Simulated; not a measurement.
System: MoS₂, space group P6_3/mmc (No. 194).

Structure:
```yaml
crystal:
  lattice:
    - [-3.14143, 0.00000, 0.00000]
    - [-1.57072, -2.72056, 0.00000]
    - [0.00000, 0.00000, 12.57882]
  atoms:
    - { symbol: Mo, position: [0.33333, 0.33333, 0.25000] }
    - { symbol: Mo, position: [0.66667, 0.66667, 0.75000] }
    - { symbol: S, position: [0.33333, 0.33333, 0.62605] }
    - { symbol: S, position: [0.66667, 0.66667, 0.12605] }
    - { symbol: S, position: [0.33333, 0.33333, 0.87395] }
    - { symbol: S, position: [0.66667, 0.66667, 0.37395] }
```

Computed with an electronic-structure code: rigid slide of a crystal across a plane by tilting cell vector c, one fault a cell, unrelaxed, by plane-wave density functional theory with PAW datasets, free energies less that of the undisturbed cell; scalar-relativistic. Level: PBEsol, no spin polarisation.

wave cutoff 420 eV; k mesh 10×10×2; occupations Gaussian; smearing width 0.05 eV; k shift (0, 0, 0) (mesh steps); start relaxed; height of the cut 0 (fraction of cell vector c); slip vector (1, 0) (multiples of cell vectors a and b).

The points at slip 0.6, 0.7, 0.8 and 0.9 follow from computed ones by symmetry.

What does the calculation give for the fault energy and shear traction against slip? The slip takes the values 0.0, 0.1, 0.2, 0.3, 0.4, 0.5, 0.6, 0.7, 0.8, 0.9.

The highest fault energy among the points, a lower bound to the barrier to rigid slip along this vector, is 94.3 mJ/m² at slip 0.5; no local minimum, hence no metastable fault, shows among the points. The shear traction goes from 0.00 GPa at slip 0.0 to −0.52 GPa at 0.9, not monotonically, with a high of 0.92 GPa at 0.3 and a low of −0.92 GPa at 0.7. The spacing at cut is 3.17 Å.

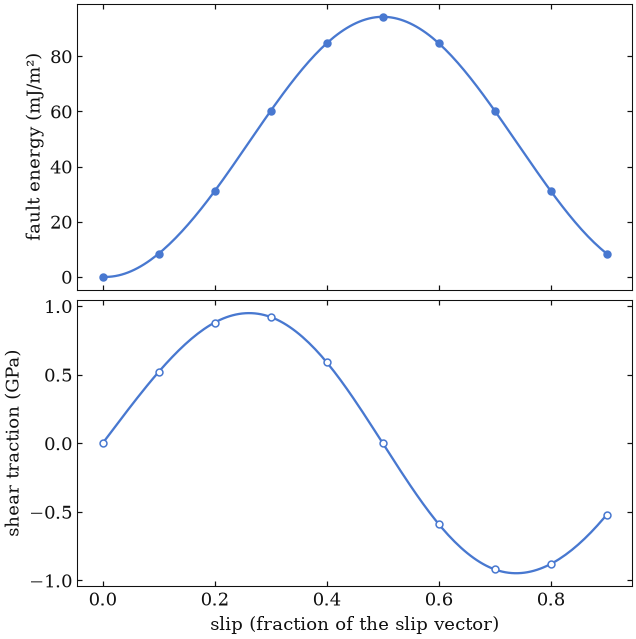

Time and hardware: 6 of the runs behind this (PBEsol single point; inputs of 6 atoms) took 2.9 to 8.6 s of wall time each (median 7.9 s), on 2 threads of Arm Neoverse V2. Launch command: `dft run input.yaml --threads 2 --pin off --max-ram 5120MiB --backend cpu --events-out ev --progress --plain --runs-dir out`. The hosts were shared, so the times are rough. The program was a development build.
